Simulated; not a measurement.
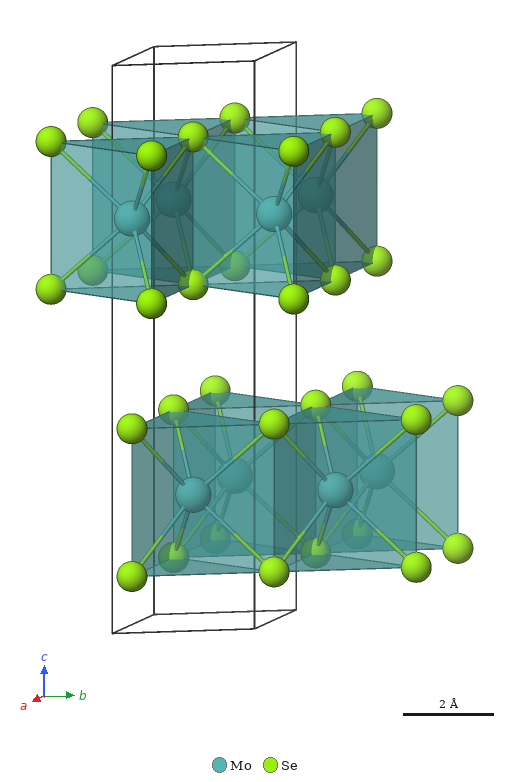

The structure (polyhedral view of the cell of the calculation, repeated 2 × 2 × 1, seen slightly off an axis; polyhedra are completed across the faces of the cell). An atom can appear more than once, as a periodic image.

## Run report: MoSe₂, elastic-constant calculation (part 1 of 2)

- system: MoSe₂ (P6₃/mmc, 6 atoms in the cell)
- method: DFT, LDA, all-electron LAPW, Ueff = 5 eV on Mo d, no spin polarisation

The structure derives from an entry of the Crystallography Open Database.

**Output**
```
Mo: projections on atomic orbitals take those of the free atom 1s2 2s2 2p6 3s2 3p6 3d10 4s2 4p6 4d5 5s1, of charge +0.00 (hamiltonian.pseudopotentials.projection_atoms)
Se: projections on atomic orbitals take those of the free atom 1s2 2s2 2p6 3s2 3p6 3d10 4s2 4p4, of charge +0.00 (hamiltonian.pseudopotentials.projection_atoms)
LAPW: plane waves up to 9.069 Å⁻¹, error target 1.0e-3 eV per atom; small_component_spin mean_spin; Se in spheres of 1.204 Å, 24 of its electrons in bands, Dirac shells []; Mo in spheres of 1.224 Å, 32 of its electrons in bands, Dirac shells [] (how accurate: hamiltonian.pseudopotentials.lapw.basis_error, Limitations)
Engine: dft, x86_64-unknown-linux-gnu
Pseudopotentials: kind: all_electron
Pseudopotential: Mo, LAPW, valence charge 32, lapw/all_electron/scalar/gaussian/Mo, Koelling and Harmon's equation, gaussian nucleus
Pseudopotential: Se, LAPW, valence charge 24, lapw/all_electron/scalar/gaussian/Se, Koelling and Harmon's equation, gaussian nucleus
Functional definition: SPW92
  exchange = slater_x
  correlation = pw_c
davidson cushion auto → on  (no smearing: the cushion is to keep the highest requested band from converging to the state above it; the Hubbard manifold alone would not arm it, block headroom 16 ≥ Hubbard manifold empty extent 5; pin scf.eigensolver.cushion to override)
Crystal: 6 atoms, lattice volume = 116.430 Å³
Basis set: ecut = 313.3343659318985 eV, 1477 PW (Γ), exchange–correlation at level 2
Bands: 96, of which v1, the nominal top of the filled ones, is band 80 counted from 1 (79 counted from 0)
Symmetry: 24 space group operations
Space group: P63/mmc (ITA 194), of the structure as read, at distance tolerance 4.9e-5 Å
k-points: 14 of 72
Non-local potential: Mo, projectors of the file, none
Non-local potential: Se, projectors of the file, none
Initial density: superposition of atomic densities (chi_scale 0.1, normalization cell, long waves of neutral atoms under a Hubbard term (reshape's long-wave potential 0.18 eV rms, cloud 2.74 Å wide))
Initial wavefunctions: plane waves of lowest kinetic energy (no species holds an atomic orbital)
Functional: x = slater, c = lda
iter 1 solved again at ethr=2.63e-3 eV; its pass at ethr=1.00e-1 eV (dr2=4.22e0 eV) is discarded
SCF iter   1: F=—  HF=-484283.231109 eV  |F-HF|=—  |Δ(HF+E_count)|=         —  Δρ=5.30e-2  dr2=4.21e0  ethr=2.63e-3  ⟨swp⟩=2.0  Hψ=8450  notcnv=0
preconditioner: auto → Resta (q_TF=auto, 2.877 Å⁻¹)  ε∞=4.4  [insulator: Δε(μ)=0.696 eV  Ē_g=11.201 eV  n_scr=52 (ndim 8)  ℏωp=20.6 eV  f_vac=0.106  ε∞_Penn≈4.4]
SCF iter   2: F=—  HF=-484282.145072 eV  |F-HF|=—  |Δ(HF+E_count)|=    1.09e0  Δρ=2.72e-2  dr2=4.31e0  ethr=2.63e-3  ⟨swp⟩=2.6  Hψ=4192  notcnv=0
SCF iter   3: F=—  HF=-484281.610069 eV  |F-HF|=—  |Δ(HF+E_count)|=   5.35e-1  Δρ=1.60e-2  dr2=4.99e-1  ethr=2.63e-3  ⟨swp⟩=2.2  Hψ=3743  notcnv=0
iter 4 solved again at ethr=1.15e-5 eV; its pass at ethr=3.12e-4 eV (dr2=1.85e-2 eV) is discarded
SCF iter   4: F=—  HF=-484281.502225 eV  |F-HF|=—  |Δ(HF+E_count)|=         —  Δρ=2.52e-3  dr2=1.85e-2  ethr=1.15e-5  ⟨swp⟩=2.1  Hψ=7274  notcnv=0
the basis was enlarged: its passes take 193.7 KiB over the memory plan, 2 of 2 planned eigensolver slots
SCF iter   5: F=—  HF=-484281.500483 eV  |F-HF|=—  |Δ(HF+E_count)|=   1.74e-3  Δρ=1.81e-3  dr2=8.47e-3  ethr=1.15e-5  ⟨swp⟩=3.0  Hψ=4258  notcnv=0
SCF iter   6: F=—  HF=-484281.498727 eV  |F-HF|=—  |Δ(HF+E_count)|=   1.76e-3  Δρ=9.64e-4  dr2=2.60e-3  ethr=5.29e-6  ⟨swp⟩=2.0  Hψ=4200  notcnv=0
SCF iter   7: F=—  HF=-484281.498387 eV  |F-HF|=—  |Δ(HF+E_count)|=   3.41e-4  Δρ=1.72e-4  dr2=1.11e-4  ethr=1.62e-6  ⟨swp⟩=2.3  Hψ=4206  notcnv=0
SCF iter   8: F=—  HF=-484281.498380 eV  |F-HF|=—  |Δ(HF+E_count)|=   6.59e-6  Δρ=8.12e-5  dr2=1.76e-5  ethr=6.96e-8  ⟨swp⟩=3.0  Hψ=4242  notcnv=0
SCF iter   9: F=—  HF=-484281.498378 eV  |F-HF|=—  |Δ(HF+E_count)|=   2.20e-6  Δρ=1.74e-5  dr2=7.03e-7  ethr=1.10e-8  ⟨swp⟩=3.0  Hψ=4262  notcnv=0
SCF iter  10: F=—  HF=-484281.498378 eV  |F-HF|=—  |Δ(HF+E_count)|=   2.39e-8  Δρ=3.87e-6  dr2=2.59e-8  ethr=4.39e-10  ⟨swp⟩=3.0  Hψ=4283  notcnv=0
SCF iter  11: F=—  HF=-484281.498378 eV  |F-HF|=—  |Δ(HF+E_count)|=   7.16e-9  Δρ=1.47e-6  dr2=4.82e-9  ethr=3.12e-11 (applied; sched 1.62e-11)  ⟨swp⟩=3.0  Hψ=4266  notcnv=0
SCF iter  12: F=—  HF=-484281.498378 eV  |F-HF|=—  |Δ(HF+E_count)|=  8.15e-10  Δρ=5.83e-7  dr2=1.39e-9  ethr=3.07e-11 (applied; sched 3.01e-12)  ⟨swp⟩=2.2  Hψ=4204  notcnv=0
SCF iter  13: F=—  HF=-484281.498378 eV  |F-HF|=—  |Δ(HF+E_count)|=  6.98e-10  Δρ=1.55e-7  dr2=4.15e-11  ethr=3.05e-11 (applied; sched 1.00e-12)  ⟨swp⟩=2.0  Hψ=4200  notcnv=0
SCF iter  14: F=—  HF=-484281.498378 eV  |F-HF|=—  |Δ(HF+E_count)|=  5.82e-11  Δρ=7.01e-8  dr2=1.14e-11  ethr=3.05e-11 (applied; sched 1.00e-12)  ⟨swp⟩=2.0  Hψ=4200  notcnv=0
SCF iter  15: F=—  HF=-484281.498378 eV  |F-HF|=—  |Δ(HF+E_count)|=  1.75e-10  Δρ=1.35e-8  dr2=3.18e-13  ethr=3.05e-11 (applied; sched 1.00e-12)  ⟨swp⟩=2.0  Hψ=4200  notcnv=0
SCF iter  16: F=-484281.498378 eV  HF=-484281.498378 eV  |F-HF|=1.16e-10  |Δ(HF+E_count)|=  2.33e-10  Δρ=2.56e-9  dr2=8.98e-15  ethr=3.05e-11 (applied; sched 1.00e-12)  ⟨swp⟩=2.0  Hψ=4200  notcnv=0
SCF 1 converged in 16 iterations: F = -484281.498378 eV  dr2 = 8.98e-15
Crystal: 6 atoms, lattice volume = 116.081 Å³
Basis set: ecut = 313.9626055249047 eV, 1477 PW (Γ), exchange–correlation at level 2
Symmetry: 8 space group operations
k-points: 26 of 72
Initial density: handed on by an earlier stage of this run
Initial wavefunctions: plane waves of lowest kinetic energy (no species holds an atomic orbital; no wavefunctions were taken with the density)
iter 1 solved again at ethr=2.53e-7 eV; its pass at ethr=1.00e-1 eV (dr2=4.05e-4 eV) is discarded
SCF iter   1: F=—  HF=-484281.498040 eV  |F-HF|=—  |Δ(HF+E_count)|=         —  Δρ=3.31e-4  dr2=3.93e-4  ethr=2.53e-7  ⟨swp⟩=4.9  Hψ=19737  notcnv=0
preconditioner: auto → Resta (q_TF=auto, 2.878 Å⁻¹)  ε∞=4.6  [insulator: Δε(μ)=0.900 eV  Ē_g=10.897 eV  n_scr=52 (ndim 8)  ℏωp=20.7 eV  f_vac=0.130  ε∞_Penn≈4.6]
SCF iter   2: F=—  HF=-484281.498009 eV  |F-HF|=—  |Δ(HF+E_count)|=   3.11e-5  Δρ=2.28e-4  dr2=1.13e-4  ethr=2.46e-7  ⟨swp⟩=2.9  Hψ=7892  notcnv=0
SCF iter   3: F=—  HF=-484281.497987 eV  |F-HF|=—  |Δ(HF+E_count)|=   2.18e-5  Δρ=1.19e-4  dr2=2.80e-5  ethr=7.04e-8  ⟨swp⟩=2.1  Hψ=7804  notcnv=0
iter 4 solved again at ethr=1.03e-9 eV; its pass at ethr=1.75e-8 eV (dr2=1.65e-6 eV) is discarded
SCF iter   4: F=—  HF=-484281.497988 eV  |F-HF|=—  |Δ(HF+E_count)|=   6.92e-7  Δρ=3.62e-5  dr2=1.66e-6  ethr=1.03e-9  ⟨swp⟩=2.0  Hψ=13584  notcnv=0
SCF iter   5: F=—  HF=-484281.497989 eV  |F-HF|=—  |Δ(HF+E_count)|=   1.26e-6  Δρ=1.13e-5  dr2=9.83e-8  ethr=1.03e-9  ⟨swp⟩=3.0  Hψ=8434  notcnv=0
SCF iter   6: F=—  HF=-484281.497989 eV  |F-HF|=—  |Δ(HF+E_count)|=   2.27e-7  Δρ=5.81e-6  dr2=2.64e-8  ethr=6.14e-11  ⟨swp⟩=3.0  Hψ=8281  notcnv=0
SCF iter   7: F=—  HF=-484281.497989 eV  |F-HF|=—  |Δ(HF+E_count)|=   9.12e-8  Δρ=2.20e-6  dr2=4.25e-9  ethr=3.14e-11 (applied; sched 1.65e-11)  ⟨swp⟩=3.0  Hψ=7953  notcnv=0
SCF iter   8: F=—  HF=-484281.497989 eV  |F-HF|=—  |Δ(HF+E_count)|=   1.16e-8  Δρ=6.42e-7  dr2=4.16e-10  ethr=3.05e-11 (applied; sched 2.65e-12)  ⟨swp⟩=2.0  Hψ=7800  notcnv=0
SCF iter   9: F=—  HF=-484281.497989 eV  |F-HF|=—  |Δ(HF+E_count)|=  3.49e-10  Δρ=2.38e-7  dr2=1.71e-10  ethr=3.05e-11 (applied; sched 1.00e-12)  ⟨swp⟩=2.0  Hψ=7800  notcnv=0
SCF iter  10: F=—  HF=-484281.497989 eV  |F-HF|=—  |Δ(HF+E_count)|=  1.75e-10  Δρ=6.07e-8  dr2=4.95e-12  ethr=3.05e-11 (applied; sched 1.00e-12)  ⟨swp⟩=2.0  Hψ=7800  notcnv=0
SCF iter  11: F=—  HF=-484281.497989 eV  |F-HF|=—  |Δ(HF+E_count)|=  3.49e-10  Δρ=2.12e-8  dr2=7.00e-13  ethr=3.05e-11 (applied; sched 1.00e-12)  ⟨swp⟩=2.0  Hψ=7800  notcnv=0
SCF iter  12: F=-484281.497989 eV  HF=-484281.497989 eV  |F-HF|=5.82e-11  |Δ(HF+E_count)|=  5.82e-10  Δρ=6.04e-9  dr2=6.59e-14  ethr=3.05e-11 (applied; sched 1.00e-12)  ⟨swp⟩=2.0  Hψ=7800  notcnv=0
SCF 2 converged in 12 iterations: F = -484281.497989 eV  dr2 = 6.59e-14
Crystal: 6 atoms, lattice volume = 116.779 Å³
Basis set: ecut = 312.7092597055298 eV, 1477 PW (Γ), exchange–correlation at level 2
iter 1 solved again at ethr=2.81e-7 eV; its pass at ethr=1.00e-1 eV (dr2=4.50e-4 eV) is discarded
SCF iter   1: F=—  HF=-484281.497349 eV  |F-HF|=—  |Δ(HF+E_count)|=         —  Δρ=3.25e-4  dr2=3.80e-4  ethr=2.81e-7  ⟨swp⟩=4.8  Hψ=19650  notcnv=0
preconditioner: auto → Resta (q_TF=auto, 2.875 Å⁻¹)  ε∞=4.6  [insulator: Δε(μ)=0.895 eV  Ē_g=10.860 eV  n_scr=52 (ndim 8)  ℏωp=20.6 eV  f_vac=0.131  ε∞_Penn≈4.6]
SCF iter   2: F=—  HF=-484281.497319 eV  |F-HF|=—  |Δ(HF+E_count)|=   3.00e-5  Δρ=2.25e-4  dr2=1.09e-4  ethr=2.38e-7  ⟨swp⟩=2.9  Hψ=7896  notcnv=0
SCF iter   3: F=—  HF=-484281.497298 eV  |F-HF|=—  |Δ(HF+E_count)|=   2.08e-5  Δρ=1.18e-4  dr2=2.77e-5  ethr=6.84e-8  ⟨swp⟩=2.0  Hψ=7802  notcnv=0
iter 4 solved again at ethr=1.07e-9 eV; its pass at ethr=1.73e-8 eV (dr2=1.71e-6 eV) is discarded
SCF iter   4: F=—  HF=-484281.497299 eV  |F-HF|=—  |Δ(HF+E_count)|=   9.52e-7  Δρ=3.65e-5  dr2=1.71e-6  ethr=1.07e-9  ⟨swp⟩=2.0  Hψ=13572  notcnv=0
SCF iter   5: F=—  HF=-484281.497301 eV  |F-HF|=—  |Δ(HF+E_count)|=   1.20e-6  Δρ=1.21e-5  dr2=1.19e-7  ethr=1.07e-9  ⟨swp⟩=3.0  Hψ=8415  notcnv=0
SCF iter   6: F=—  HF=-484281.497301 eV  |F-HF|=—  |Δ(HF+E_count)|=   2.78e-7  Δρ=6.23e-6  dr2=3.03e-8  ethr=7.43e-11  ⟨swp⟩=3.0  Hψ=8275  notcnv=0
SCF iter   7: F=—  HF=-484281.497301 eV  |F-HF|=—  |Δ(HF+E_count)|=   1.15e-7  Δρ=2.47e-6  dr2=7.10e-9  ethr=3.15e-11 (applied; sched 1.89e-11)  ⟨swp⟩=3.0  Hψ=7989  notcnv=0
SCF iter   8: F=—  HF=-484281.497301 eV  |F-HF|=—  |Δ(HF+E_count)|=   7.33e-9  Δρ=8.76e-7  dr2=1.23e-9  ethr=3.05e-11 (applied; sched 4.44e-12)  ⟨swp⟩=2.0  Hψ=7800  notcnv=0
SCF iter   9: F=—  HF=-484281.497301 eV  |F-HF|=—  |Δ(HF+E_count)|=   1.57e-9  Δρ=2.78e-7  dr2=2.30e-10  ethr=3.05e-11 (applied; sched 1.00e-12)  ⟨swp⟩=2.0  Hψ=7800  notcnv=0
SCF iter  10: F=—  HF=-484281.497301 eV  |F-HF|=—  |Δ(HF+E_count)|=  5.82e-10  Δρ=8.73e-8  dr2=9.66e-12  ethr=3.05e-11 (applied; sched 1.00e-12)  ⟨swp⟩=2.0  Hψ=7800  notcnv=0
SCF iter  11: F=—  HF=-484281.497301 eV  |F-HF|=—  |Δ(HF+E_count)|=  4.66e-10  Δρ=2.48e-8  dr2=1.22e-12  ethr=3.05e-11 (applied; sched 1.00e-12)  ⟨swp⟩=2.0  Hψ=7800  notcnv=0
SCF iter  12: F=—  HF=-484281.497301 eV  |F-HF|=—  |Δ(HF+E_count)|=  5.24e-10  Δρ=9.22e-9  dr2=1.23e-13  ethr=3.05e-11 (applied; sched 1.00e-12)  ⟨swp⟩=2.0  Hψ=7800  notcnv=0
SCF iter  13: F=-484281.497301 eV  HF=-484281.497301 eV  |F-HF|=0.00e0  |Δ(HF+E_count)|=    0.00e0  Δρ=2.15e-9  dr2=7.35e-15  ethr=3.05e-11 (applied; sched 1.00e-12)  ⟨swp⟩=2.0  Hψ=7800  notcnv=0
SCF 3 converged in 13 iterations: F = -484281.497301 eV  dr2 = 7.35e-15
iter 1 solved again at ethr=4.13e-8 eV; its pass at ethr=1.00e-1 eV (dr2=6.61e-5 eV) is discarded
SCF iter   1: F=—  HF=-484281.498667 eV  |F-HF|=—  |Δ(HF+E_count)|=         —  Δρ=2.23e-4  dr2=8.31e-5  ethr=4.13e-8  ⟨swp⟩=5.2  Hψ=11251  notcnv=0
preconditioner: auto → Resta (q_TF=auto, 2.878 Å⁻¹)  ε∞=4.6  [insulator: Δε(μ)=0.886 eV  Ē_g=10.901 eV  n_scr=52 (ndim 8)  ℏωp=20.7 eV  f_vac=0.129  ε∞_Penn≈4.6]
SCF iter   2: F=—  HF=-484281.498651 eV  |F-HF|=—  |Δ(HF+E_count)|=   1.56e-5  Δρ=1.47e-4  dr2=7.35e-5  ethr=4.13e-8  ⟨swp⟩=3.0  Hψ=4269  notcnv=0
SCF iter   3: F=—  HF=-484281.498641 eV  |F-HF|=—  |Δ(HF+E_count)|=   1.06e-5  Δρ=8.75e-5  dr2=1.25e-5  ethr=4.13e-8  ⟨swp⟩=2.2  Hψ=4205  notcnv=0
SCF iter   4: F=—  HF=-484281.498639 eV  |F-HF|=—  |Δ(HF+E_count)|=   2.08e-6  Δρ=3.47e-5  dr2=2.49e-6  ethr=7.83e-9  ⟨swp⟩=2.9  Hψ=4231  notcnv=0
iter 5 solved again at ethr=9.80e-11 eV; its pass at ethr=1.56e-9 eV (dr2=1.57e-7 eV) is discarded
SCF iter   5: F=—  HF=-484281.498638 eV  |F-HF|=—  |Δ(HF+E_count)|=   5.06e-7  Δρ=8.20e-6  dr2=1.57e-7  ethr=9.80e-11  ⟨swp⟩=2.0  Hψ=7207  notcnv=0
SCF iter   6: F=—  HF=-484281.498638 eV  |F-HF|=—  |Δ(HF+E_count)|=   6.16e-8  Δρ=4.17e-6  dr2=3.88e-8  ethr=9.80e-11  ⟨swp⟩=3.0  Hψ=4252  notcnv=0
SCF iter   7: F=—  HF=-484281.498638 eV  |F-HF|=—  |Δ(HF+E_count)|=    0.00e0  Δρ=1.29e-6  dr2=3.11e-9  ethr=3.08e-11 (applied; sched 2.42e-11)  ⟨swp⟩=2.6  Hψ=4213  notcnv=0
SCF iter   8: F=—  HF=-484281.498638 eV  |F-HF|=—  |Δ(HF+E_count)|=   1.40e-9  Δρ=4.51e-7  dr2=6.67e-10  ethr=3.05e-11 (applied; sched 1.95e-12)  ⟨swp⟩=2.0  Hψ=4200  notcnv=0
SCF iter   9: F=—  HF=-484281.498638 eV  |F-HF|=—  |Δ(HF+E_count)|=  6.98e-10  Δρ=1.66e-7  dr2=1.06e-10  ethr=3.05e-11 (applied; sched 1.00e-12)  ⟨swp⟩=2.0  Hψ=4200  notcnv=0
SCF iter  10: F=—  HF=-484281.498638 eV  |F-HF|=—  |Δ(HF+E_count)|=  1.16e-10  Δρ=2.52e-8  dr2=1.49e-12  ethr=3.05e-11 (applied; sched 1.00e-12)  ⟨swp⟩=2.0  Hψ=4200  notcnv=0
SCF iter  11: F=-484281.498638 eV  HF=-484281.498638 eV  |F-HF|=2.33e-10  |Δ(HF+E_count)|=  6.40e-10  Δρ=5.80e-9  dr2=6.89e-14  ethr=3.05e-11 (applied; sched 1.00e-12)  ⟨swp⟩=2.0  Hψ=4200  notcnv=0
SCF 4 converged in 11 iterations: F = -484281.498638 eV  dr2 = 6.89e-14
iter 1 solved again at ethr=1.11e-7 eV; its pass at ethr=1.00e-1 eV (dr2=1.77e-4 eV) is discarded
SCF iter   1: F=—  HF=-484281.496313 eV  |F-HF|=—  |Δ(HF+E_count)|=         —  Δρ=2.21e-4  dr2=8.24e-5  ethr=1.11e-7  ⟨swp⟩=5.0  Hψ=10952  notcnv=0
preconditioner: auto → Resta (q_TF=auto, 2.875 Å⁻¹)  ε∞=4.6  [insulator: Δε(μ)=0.909 eV  Ē_g=10.857 eV  n_scr=52 (ndim 8)  ℏωp=20.6 eV  f_vac=0.132  ε∞_Penn≈4.6]
SCF iter   2: F=—  HF=-484281.496298 eV  |F-HF|=—  |Δ(HF+E_count)|=   1.51e-5  Δρ=1.46e-4  dr2=7.45e-5  ethr=5.15e-8  ⟨swp⟩=2.9  Hψ=4246  notcnv=0
SCF iter   3: F=—  HF=-484281.496287 eV  |F-HF|=—  |Δ(HF+E_count)|=   1.06e-5  Δρ=8.71e-5  dr2=1.25e-5  ethr=4.66e-8  ⟨swp⟩=2.1  Hψ=4204  notcnv=0
SCF iter   4: F=—  HF=-484281.496285 eV  |F-HF|=—  |Δ(HF+E_count)|=   2.02e-6  Δρ=3.45e-5  dr2=2.48e-6  ethr=7.82e-9  ⟨swp⟩=2.8  Hψ=4231  notcnv=0
iter 5 solved again at ethr=1.31e-10 eV; its pass at ethr=1.55e-9 eV (dr2=2.10e-7 eV) is discarded
SCF iter   5: F=—  HF=-484281.496285 eV  |F-HF|=—  |Δ(HF+E_count)|=   5.31e-7  Δρ=9.18e-6  dr2=2.10e-7  ethr=1.31e-10  ⟨swp⟩=2.0  Hψ=7205  notcnv=0
SCF iter   6: F=—  HF=-484281.496285 eV  |F-HF|=—  |Δ(HF+E_count)|=   5.42e-8  Δρ=4.15e-6  dr2=3.84e-8  ethr=1.31e-10  ⟨swp⟩=3.0  Hψ=4248  notcnv=0
SCF iter   7: F=—  HF=-484281.496285 eV  |F-HF|=—  |Δ(HF+E_count)|=    0.00e0  Δρ=1.28e-6  dr2=3.05e-9  ethr=3.08e-11 (applied; sched 2.40e-11)  ⟨swp⟩=2.6  Hψ=4213  notcnv=0
SCF iter   8: F=—  HF=-484281.496285 eV  |F-HF|=—  |Δ(HF+E_count)|=  5.82e-11  Δρ=4.58e-7  dr2=6.82e-10  ethr=3.05e-11 (applied; sched 1.91e-12)  ⟨swp⟩=2.0  Hψ=4200  notcnv=0
SCF iter   9: F=—  HF=-484281.496285 eV  |F-HF|=—  |Δ(HF+E_count)|=  5.82e-10  Δρ=1.63e-7  dr2=1.05e-10  ethr=3.05e-11 (applied; sched 1.00e-12)  ⟨swp⟩=2.0  Hψ=4200  notcnv=0
SCF iter  10: F=—  HF=-484281.496285 eV  |F-HF|=—  |Δ(HF+E_count)|=  5.82e-11  Δρ=2.42e-8  dr2=1.45e-12  ethr=3.05e-11 (applied; sched 1.00e-12)  ⟨swp⟩=2.0  Hψ=4200  notcnv=0
SCF iter  11: F=-484281.496285 eV  HF=-484281.496285 eV  |F-HF|=2.91e-10  |Δ(HF+E_count)|=  4.66e-10  Δρ=4.70e-9  dr2=3.79e-14  ethr=3.05e-11 (applied; sched 1.00e-12)  ⟨swp⟩=2.0  Hψ=4200  notcnv=0
SCF 5 converged in 11 iterations: F = -484281.496285 eV  dr2 = 3.79e-14
Basis set: ecut = 313.3348359343287 eV, 1477 PW (Γ), exchange–correlation at level 2
Symmetry: 4 space group operations
iter 1 solved again at ethr=7.46e-8 eV; its pass at ethr=1.00e-1 eV (dr2=1.19e-4 eV) is discarded
```

Timing: the run behind this (6 atoms in its input) needed 95 s (wall time) on 2 threads of AMD EPYC 9R45 (Zen 5), with a peak memory of 1 GiB. Launch command: `dft run input.yaml --threads 2 --pin off --max-ram 6144MiB --backend cpu --events-out ev --progress --plain --runs-dir out`. The host was shared, and the program was a development build.
